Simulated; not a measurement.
Single-point calculation, with input and output: EuCuP

EuCuP (P6₃/mmc, 6 atoms in the cell), computed with DFT, PBEsol, plane waves, PAW, spin-polarised.

The structure derives from a Materials Project entry. Figures and captions count atoms from 1; the log counts them from 0 in places.

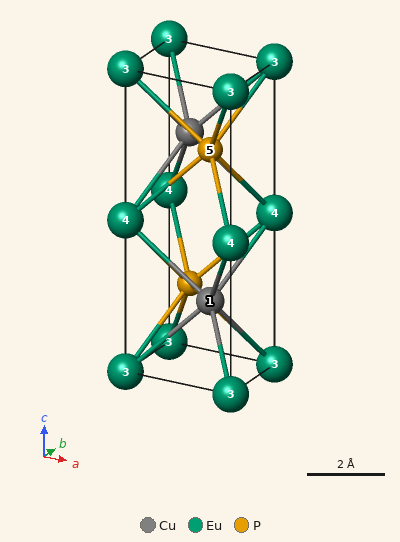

*The structure as given in the input (ball-and-stick view of the cell of the calculation, seen slightly off an axis; atoms are numbered from 1 in the order of the input). An atom can appear more than once, as a periodic image.*

**Results in brief**

- outcome: converged
- space group (tolerance 0.01 Å): P6₃/mmc (194)
- electrons treated: 82
- free energy: −31992.2974 eV
- Fermi energy: 13.437 eV
- gap on the k-point mesh: none (metallic)
- net moment of the cell: 14.00 μB
- integrated absolute moment: 14.32 μB
- pressure: 0.04 GPa
- largest force (length of the vector): under 0.001 eV/Å
- hardware: 8 threads of Arm Neoverse V1, 24 GiB of memory available, shared host
- wall time: 8.8 s (CPU time 62 s)
- peak memory: 0.83 GiB

Settings chosen away from the usual ones: scf.occupations.width removed; scf.occupations.method set to tetrahedron_uncorrected (from gaussian).

**Input**
```yaml
crystal:
  lattice:
    - [3.9864050489, -2.8e-09, 0.0]
    - [-1.993202522, 3.4523280436, 0.0]
    - [0.0, 0.0, 8.0495415718]
  atoms:
    - { symbol: Cu, position: [0.6666666667, 0.3333333333, 0.25] }
    - { symbol: Cu, position: [0.3333333333, 0.6666666667, 0.75] }
    - { symbol: Eu, position: [0.0, 0.0, 0.0], spin: 7.39 }
    - { symbol: Eu, position: [0.0, 0.0, 0.5], spin: 7.39 }
    - { symbol: P, position: [0.6666666667, 0.3333333333, 0.75] }
    - { symbol: P, position: [0.3333333333, 0.6666666667, 0.25] }
basis:
  ecutwfc: 420
kpoints:
  mp_grid: { grid: [9, 9, 4] }
hamiltonian:
  xc: pbesol
scf:
  occupations: { method: tetrahedron_uncorrected }
  lower_state_search: "off"
output:
  forces: true
  eigenvalues: true
  stress: true
magnetization:
  spin_polarized: true
```

Run as:
```bash
dft run input.yaml --threads 8 --pin off --max-ram 14336MiB --backend cpu --events-out ev --progress --plain --runs-dir out
```

**Output**
```
Engine: dft, aarch64-unknown-linux-gnu
Pseudopotentials: kind: paw
Pseudopotential: Cu, paw, valence charge 19, recommended cutoff 420 eV (normal), Cu.paw
Pseudopotential: Eu, paw, valence charge 17, recommended cutoff 420 eV (normal), Eu.paw
Pseudopotential: P, paw, valence charge 5, recommended cutoff 420 eV (normal), P.paw
Functional definition: PBEsol
  exchange = pbesol_x
  correlation = pbesol_c
Crystal: 6 atoms, lattice volume = 110.781 Å³
Basis set: ecut = 420 eV, 2163 PW (Γ), exchange–correlation on 54×54×108 points (8 copies of the dense FFT grid, shifted against one another)
Bands: 59, of which v1, the nominal top of the filled ones, is band 41 counted from 1 (40 counted from 0)
Symmetry: 24 space group operations
Space group: P63/mmc (ITA 194), of the structure as read, at distance tolerance 4.8e-5 Å
Magnetic group: BNS 194.263 (UNI 1493), of the structure as read, at distance tolerance 4.8e-5 Å
k-points: 36 of 324
Non-local potential: Cu, projectors of the file, l = 0: 3, l = 1: 2, l = 2: 3, l = 3: 1
Non-local potential: Eu, projectors of the file, l = 0: 3, l = 1: 2, l = 2: 2, l = 3: 3
Non-local potential: P, projectors of the file, l = 0: 2, l = 1: 2, l = 2: 2
PAW form: soft (Blöchl's): semilocal exchange-correlation on the pseudo side does not see the compensation charge
PAW frozen core: Cu, regenerated for the run's functional, and the local potential with it (the file was generated under x = pbe(κ = 0.804, μ = 0.2195149727645171), c = pbe(β = 0.06672455060314922))
PAW frozen core: Eu, regenerated for the run's functional, and the local potential with it (the file was generated under x = pbe(κ = 0.804, μ = 0.2195149727645171), c = pbe(β = 0.06672455060314922))
PAW frozen core: P, regenerated for the run's functional, and the local potential with it (the file was generated under x = pbe(κ = 0.804, μ = 0.2195149727645171), c = pbe(β = 0.06672455060314922))
PAW one-centre angular grid: Cu, 590 points (default); XC on 64 Gauss nodes
PAW one-centre angular grid: Eu, 590 points (default); XC on 64 Gauss nodes
PAW one-centre angular grid: P, 110 points (default); XC on 64 Gauss nodes
Initial density: superposition of atomic densities (chi_scale 0.1, normalization cell)
Starting moments: Σ|m| = 14.78 μB on 2 of 6 sites
Initial wavefunctions: pseudopotential atomic-orbital guess
Functional: x = pbesol(κ = 0.804, μ = 0.12345679012345678), c = pbesol(β = 0.046)
SCF iter   1: F=—  HF=-31995.227932 eV  |F-HF|=—  |Δ(HF+E_count)|=         —  Δρ=3.18e-1 (↑3.18e-1 ↓2.44e-1)  dr2=1.07e2  dr2_m=5.12e1  M=14.630 μB ∫|m|=15.624 μB  β_m=1.00  ethr=3.10e-3  ⟨swp⟩=6.3  Hψ=15885  notcnv=0  defer=8
preconditioner: auto → Kerker (q_TF=auto, 2.595 Å⁻¹)  [metal: no gap  n_scr=36 (ndim 8)  ℏωp=27.8 eV  f_vac=0.000]
spin=Collinear: Kerker preconditioning applied to the charge; magnetization (m = ρ↑ − ρ↓) channel mixes plain (no charge-response kernel on spin).
SCF iter   2: F=—  HF=-31982.864492 eV  |F-HF|=—  |Δ(HF+E_count)|=    1.24e1  Δρ=1.11e-1 (↑1.11e-1 ↓6.88e-2)  dr2=2.24e1  dr2_m=6.40e-1  M=13.436 μB ∫|m|=13.627 μB  β_m=0.30  ethr=3.10e-3  ⟨swp⟩=4.0  Hψ=12572  notcnv=0  defer=346
SCF iter   3: F=—  HF=-31984.701691 eV  |F-HF|=—  |Δ(HF+E_count)|=    1.84e0  Δρ=7.41e-2 (↑7.41e-2 ↓2.03e-2)  dr2=3.16e0  dr2_m=2.03e0  M=14.022 μB ∫|m|=14.543 μB  β_m=1.00  ethr=3.10e-3  ⟨swp⟩=3.4  Hψ=9896  notcnv=0  defer=392
SCF iter   4: F=—  HF=-31987.781021 eV  |F-HF|=—  |Δ(HF+E_count)|=    3.08e0  Δρ=3.63e-2 (↑3.63e-2 ↓1.08e-2)  dr2=1.77e0  dr2_m=2.61e-1  M=14.008 μB ∫|m|=14.372 μB  β_m=1.00  ethr=3.10e-3  ⟨swp⟩=3.3  Hψ=7841  notcnv=0  defer=365
SCF iter   5: F=—  HF=-31991.874755 eV  |F-HF|=—  |Δ(HF+E_count)|=    4.09e0  Δρ=1.97e-1 (↑1.97e-1 ↓1.35e-2)  dr2=3.84e1  dr2_m=9.92e0  M=11.033 μB ∫|m|=11.237 μB  β_m=0.30  ethr=2.16e-3  ⟨swp⟩=4.5  Hψ=11469  notcnv=0  defer=354
SCF iter   6: F=—  HF=-31991.096716 eV  |F-HF|=—  |Δ(HF+E_count)|=   7.78e-1  Δρ=3.81e-2 (↑3.81e-2 ↓2.08e-2)  dr2=8.06e-1  dr2_m=7.35e-1  M=14.010 μB ∫|m|=14.283 μB  β_m=1.00  ethr=2.16e-3  ⟨swp⟩=4.0  Hψ=9739  notcnv=0  defer=419
SCF iter   7: F=—  HF=-31991.618416 eV  |F-HF|=—  |Δ(HF+E_count)|=   5.22e-1  Δρ=3.87e-2 (↑3.87e-2 ↓7.53e-3)  dr2=1.66e0  dr2_m=3.32e-1  M=14.021 μB ∫|m|=14.391 μB  β_m=1.00  ethr=9.82e-4  ⟨swp⟩=2.9  Hψ=7568  notcnv=0  defer=354
SCF iter   8: F=—  HF=-31992.075726 eV  |F-HF|=—  |Δ(HF+E_count)|=   4.57e-1  Δρ=2.82e-2 (↑2.82e-2 ↓6.38e-3)  dr2=9.60e-1  dr2_m=1.63e-1  M=14.011 μB ∫|m|=14.330 μB  β_m=0.30  ethr=9.82e-4  ⟨swp⟩=2.6  Hψ=5512  notcnv=0  defer=354
Mixer restart at iter 8: flushing history
spin-set hold released at iteration 8 (site moments contracting): the magnetisation degrees of freedom join the quasi-Newton model from the next iteration; the mixer history was flushed
SCF iter   9: F=—  HF=-31992.186438 eV  |F-HF|=—  |Δ(HF+E_count)|=   1.11e-1  Δρ=2.84e-2 (↑2.84e-2 ↓3.77e-3)  dr2=6.40e-1  dr2_m=2.48e-1  M=13.875 μB ∫|m|=14.049 μB  β_m=0.26  ethr=9.82e-4  ⟨swp⟩=3.6  Hψ=7408  notcnv=0  defer=354
SCF iter  10: F=—  HF=-31992.189875 eV  |F-HF|=—  |Δ(HF+E_count)|=   3.44e-3  Δρ=1.06e-2 (↑1.06e-2 ↓3.65e-3)  dr2=1.73e-1  dr2_m=2.06e-2  M=14.005 μB ∫|m|=14.292 μB  β_m=0.34  ethr=7.80e-4  ⟨swp⟩=2.9  Hψ=6554  notcnv=0  defer=349
SCF iter  11: F=—  HF=-31992.273896 eV  |F-HF|=—  |Δ(HF+E_count)|=   8.40e-2  Δρ=5.06e-3 (↑5.06e-3 ↓4.45e-3)  dr2=6.58e-2  dr2_m=1.96e-3  M=14.002 μB ∫|m|=14.275 μB  β_m=0.29  ethr=2.11e-4  ⟨swp⟩=2.5  Hψ=6723  notcnv=0  defer=347
SCF iter  12: F=—  HF=-31992.293703 eV  |F-HF|=—  |Δ(HF+E_count)|=   1.98e-2  Δρ=3.98e-3 (↑3.98e-3 ↓1.40e-3)  dr2=1.01e-2  dr2_m=6.35e-3  M=14.002 μB ∫|m|=14.270 μB  β_m=0.64  ethr=8.03e-5  ⟨swp⟩=2.7  Hψ=7363  notcnv=0  defer=352
SCF iter  13: F=—  HF=-31992.297492 eV  |F-HF|=—  |Δ(HF+E_count)|=   3.79e-3  Δρ=3.03e-3 (↑3.03e-3 ↓4.25e-4)  dr2=6.92e-3  dr2_m=2.84e-3  M=14.002 μB ∫|m|=14.290 μB  β_m=0.82  ethr=1.23e-5  ⟨swp⟩=2.9  Hψ=7688  notcnv=0  defer=352
SCF iter  14: F=—  HF=-31992.297396 eV  |F-HF|=—  |Δ(HF+E_count)|=   9.55e-5  Δρ=4.87e-4 (↑4.87e-4 ↓8.53e-5)  dr2=2.70e-4  dr2_m=5.12e-5  M=14.004 μB ∫|m|=14.317 μB  β_m=0.90  ethr=8.43e-6  ⟨swp⟩=2.8  Hψ=6909  notcnv=0  defer=352
SCF iter  15: F=—  HF=-31992.297393 eV  |F-HF|=—  |Δ(HF+E_count)|=   2.66e-6  Δρ=3.95e-4 (↑3.95e-4 ↓4.97e-5)  dr2=1.66e-4  dr2_m=3.84e-5  M=14.003 μB ∫|m|=14.319 μB  β_m=0.94  ethr=3.29e-7  ⟨swp⟩=2.7  Hψ=6615  notcnv=0  defer=352
SCF iter  16: F=—  HF=-31992.297381 eV  |F-HF|=—  |Δ(HF+E_count)|=   1.20e-5  Δρ=4.56e-5 (↑4.56e-5 ↓4.30e-5)  dr2=6.62e-6  dr2_m=3.57e-7  M=14.003 μB ∫|m|=14.318 μB  β_m=0.92  ethr=2.03e-7  ⟨swp⟩=2.7  Hψ=5423  notcnv=0  defer=352
SCF iter  17: F=—  HF=-31992.297397 eV  |F-HF|=—  |Δ(HF+E_count)|=   1.60e-5  Δρ=1.42e-5 (↑1.42e-5 ↓6.03e-6)  dr2=3.80e-7  dr2_m=5.89e-8  M=14.003 μB ∫|m|=14.319 μB  β_m=0.96  ethr=8.07e-9  ⟨swp⟩=2.8  Hψ=7331  notcnv=0  defer=352
SCF iter  18: F=—  HF=-31992.297397 eV  |F-HF|=—  |Δ(HF+E_count)|=   2.16e-8  Δρ=1.36e-5 (↑1.36e-5 ↓6.58e-6)  dr2=2.58e-7  dr2_m=3.86e-8  M=14.003 μB ∫|m|=14.319 μB  β_m=0.84  ethr=4.64e-10  ⟨swp⟩=3.3  Hψ=8038  notcnv=0  defer=352
SCF iter  19: F=-31992.297397 eV  HF=-31992.297397 eV  |F-HF|=8.51e-9  |Δ(HF+E_count)|=   3.56e-8  Δρ=1.52e-6 (↑1.52e-6 ↓1.31e-6)  dr2=8.06e-9  dr2_m=1.84e-10  M=14.003 μB ∫|m|=14.319 μB  ethr=1.22e-10  ⟨swp⟩=9.2  Hψ=20391  notcnv=0
SCF 1 converged in 19 iterations: F = -31992.297397 eV  dr2 = 8.06e-9
  greatest PAW one-centre occupation: 1.000 electrons in one spin orbital (limit 2), on the Cu atom at site 1 (counted from 0), in its partial waves of l = 0
```

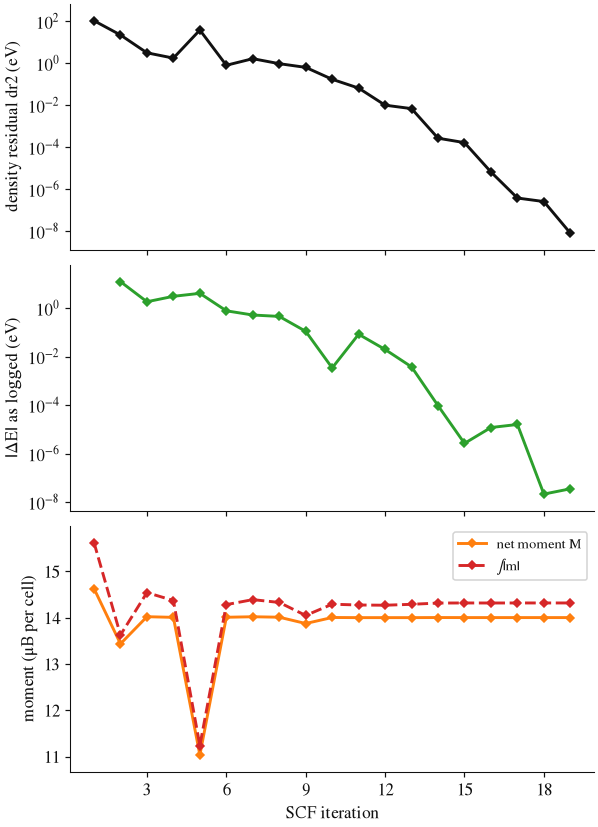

*Convergence of the self-consistent field: density residual dr2, size of the energy change and magnetic moment against the SCF iteration.*

The residual falls unevenly and jumps up by a factor of two or more 2 times on the way down. The net moment goes from 14.6 to 14.0 μB per cell, with excursions between 11.0 and 14.6 on the way.

```
SCF converged after 19 iterations
Magnetization: 14.0033 μB (48.0017 up, 33.9983 down)
Absolute magnetization: 14.3248 μB (∫|ρ↑−ρ↓|, with the PAW one-centre terms)
Spin contamination: 0.0740 ħ² per cell (⟨S²⟩ above its minimum at these occupations)
Per-site moments (μB) at R_I (Å): [(-0.0019618134958229376, 0.9493902115942676), (-0.0019618134958227927, 0.9493902115942676), (6.68659765198002, 1.2611196150916781), (6.686597651980023, 1.2611196150916781), (-0.05144196336619613, 0.9493902115942676), (-0.05144196336619663, 0.9493902115942676)]
Free energy (F): -31992.297397 eV
Harris-Foulkes:  -31992.297397 eV  (|F-HF|=8.51e-9)
Internal energy: -31992.296180 eV  (E = F + TS)
E sigma→0 (E₀):  -31992.297397 eV
Entropy (-TS):   -0.001217 eV (-0.203 meV/atom)
Fermi energy:    13.436551 eV
--- Per-component energies (eV) ---
  E_band       = -736.022250
  E_kinetic    = 1463.520895
  E_local      = -13968.715428  (includes V_loc(G=0)·N_el)
  E_nonlocal   = 1774.962871
  E_hartree    = 6052.695670
  E_xc         = -663.028209
  E_vxc        = -771.334778  (∫ρ·V_xc dr)
  E_paw        = -16920.460243  (= ΣΔE_a)
  E_vpaw       = -1339.837968  (= ΣTr[D̂ρ^β])
  E_aug_tail   = 0.000501  (compensation charges beyond the density's cutoff)
  E_ewald      = -9732.950495
  E_core_change = 1.678259  (= ΣΔE_core)
  E_smearing   = -0.001217  (= −TS)
  E_closure    = 0.000000  (closes the sum)
  Σ components = -31992.297397   (vs F -31992.297397, Δ=0.00e0)
--- Forces (eV/Å), atoms counted from 1 ---
  atom   1  Cu    -0.00000000     0.00000000    -0.00000000
  atom   2  Cu     0.00000000    -0.00000000     0.00000000
  atom   3  Eu     0.00000000    -0.00000000     0.00000000
  atom   4  Eu     0.00000000     0.00000000     0.00000000
  atom   5  P      0.00000000     0.00000000     0.00000000
  atom   6  P     -0.00000000     0.00000000    -0.00000000
  max |Σ_I F_I| component: 5.55e-17 eV/Å
--- Stress (GPa, compression-positive) ---
        0.082703      -0.000000       0.000000
       -0.000000       0.082703       0.000000
        0.000000       0.000000      -0.046757
  P = ⅓ Tr σ = 0.0395 GPa (0.395 kbar)
--- Band table (eV; the first three rows and the last of 72) ---
  k-point 0 ↑: bands = ["-99.5002", "-99.5002", "-57.0258", "-57.0258", "-57.0258", "-57.0258", "-57.0168", "-57.0168", "-27.6362", "-27.6271", "-6.6885", "-6.3707", "-6.2788", "-6.2788", "-6.2546", "-6.2546", "1.7019", "2.7274", "8.2888", "8.5440", "8.5440", "8.8091", "8.8091", "9.4739", "9.8058", "9.8058", "10.0071", "10.0071", "10.1254", "11.5183", "12.6538", "12.6538", "12.7110", "12.7110", "12.8708", "12.9998", "13.1001", "13.1117", "13.1117", "13.1478", "13.1478", "13.1976", "13.1976", "13.2031", "13.2040", "13.5371", "13.5435", "14.3204", "14.3204", "14.9071", "14.9071", "14.9904", "15.4519", "15.4519", "15.6576", "17.0555", "17.6048", "17.6048", "18.4779"]
  k-point 1 ↑: bands = ["-99.5002", "-99.5002", "-57.0258", "-57.0258", "-57.0258", "-57.0258", "-57.0168", "-57.0168", "-27.6349", "-27.6285", "-6.6443", "-6.4198", "-6.2753", "-6.2753", "-6.2582", "-6.2582", "1.8372", "2.5572", "8.5329", "8.5819", "8.5819", "8.7694", "8.7694", "9.3799", "9.8321", "9.8321", "9.9738", "9.9738", "10.2118", "11.1351", "12.6702", "12.6702", "12.7072", "12.7072", "12.8729", "12.9538", "13.1063", "13.1208", "13.1208", "13.1751", "13.1751", "13.2032", "13.2038", "13.2041", "13.2489", "13.2489", "13.9769", "13.9769", "14.1773", "15.1126", "15.1126", "15.3728", "15.4587", "15.9979", "15.9979", "16.6702", "16.6702", "16.7234", "18.0472"]
  k-point 2 ↑: bands = ["-99.5002", "-99.5002", "-57.0258", "-57.0258", "-57.0258", "-57.0258", "-57.0168", "-57.0168", "-27.6317", "-27.6317", "-6.5345", "-6.5345", "-6.2668", "-6.2668", "-6.2668", "-6.2668", "2.1805", "2.1805", "8.6747", "8.6747", "8.6747", "8.6747", "9.0374", "9.0374", "9.8995", "9.8995", "9.8995", "9.8995", "10.5324", "10.5324", "12.6943", "12.6943", "12.6943", "12.6943", "12.8926", "12.8926", "13.1283", "13.1283", "13.1457", "13.1457", "13.1457", "13.1457", "13.2035", "13.2035", "13.5323", "13.5323", "13.5323", "13.5323", "14.8707", "14.8707", "15.7118", "15.7118", "15.7118", "15.7118", "16.1135", "16.1135", "17.0196", "17.0196", "17.0196"]
  k-point 35 ↓: bands = ["-99.5225", "-99.5225", "-57.0515", "-57.0515", "-57.0515", "-57.0515", "-57.0283", "-57.0283", "-24.6103", "-24.6103", "-4.3228", "-4.3228", "-4.3063", "-4.3063", "-4.2063", "-4.2063", "3.2205", "3.2205", "7.9970", "7.9970", "9.3961", "9.3961", "9.4487", "9.4487", "9.6697", "9.6697", "10.0831", "10.0831", "10.0958", "10.0958", "10.3073", "10.3073", "12.0446", "12.0446", "14.1703", "14.1703", "16.8384", "16.8384", "17.2472", "17.2472", "17.3838", "17.3838", "17.6499", "17.6499", "17.6981", "17.6981", "17.7549", "17.7549", "17.7834", "17.7834", "18.5224", "18.5224", "18.5341", "18.5341", "18.7423", "18.7423", "19.9394", "19.9394", "20.6801"]
```

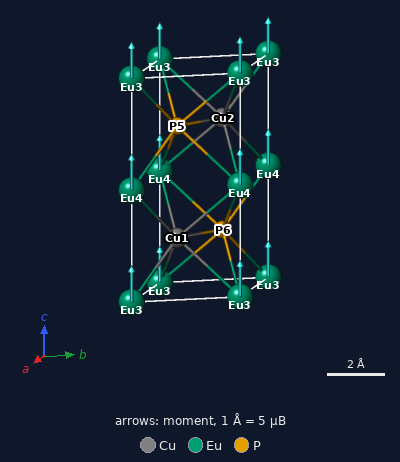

*Magnetic moments of the sites as teal arrows (ball-and-stick view of the cell of the calculation, seen slightly off an axis; atoms are numbered from 1 in the order of the input); small moments hardly show. The run is collinear, so the axis drawn is arbitrary.*

Site moments: Eu3, Eu4 (6.69 μB); P5, P6 (−0.05 μB). They are counted near the atoms and needn't add up to the moment of the cell.

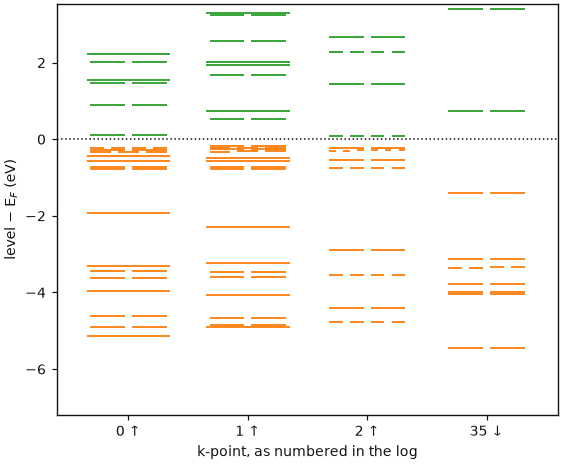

*Kohn–Sham levels near the Fermi level (dotted) at the few k-points that the log prints; levels within 0.02 eV of each other stand side by side.*

The system is metallic on the full mesh.
